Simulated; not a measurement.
System: wurtzite CuI, space group P6_3mc, 4 atoms in the cell. The cell is scaled at fixed shape and fractional positions. At 28.51 Å³/atom, a = 4.310 Å, c = 7.090 Å (hexagonal axes). PBE, all-electron LAPW, no spin polarisation, no spin-orbit coupling, 11×11×6 k mesh, Fermi-Dirac smearing of 0.03 eV.

At 28.51 Å³/atom the lowest conduction level lies 1.10 eV (Γ) above the valence top at Γ.

How does this level move from 26.80 Å³/atom to 30.23 Å³/atom?

Γ falls by 0.31 eV. A straight line against ln V has a slope of −2.6 eV at Γ.

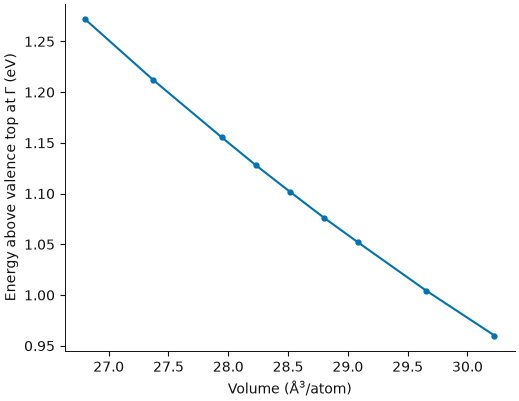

Lowest conduction level at Γ, counted from the valence-band top at Γ.

```csv
volume,Γ (eV),pressure (GPa)
26.80 Å³/atom,1.27,2.2
27.37 Å³/atom,1.21,1.2
27.94 Å³/atom,1.16,0.4
28.23 Å³/atom,1.13,0.0
28.51 Å³/atom,1.10,−0.4
28.80 Å³/atom,1.08,−0.8
29.09 Å³/atom,1.05,−1.1
29.66 Å³/atom,1.00,−1.7
30.23 Å³/atom,0.96,−2.2
```

Spin-orbit coupling is left out, which matters for I. LDA, GGA and most meta-GGA functionals understate gaps. The usual form of CuI is zincblende.

Run times: 9 timed runs behind this (inputs of 4 atoms) took 1.9 to 4.8 min of wall time each (median 4 min), on one thread of various Arm Neoverse and Intel Xeon processors. The hosts were shared with other jobs. The program was a development build.
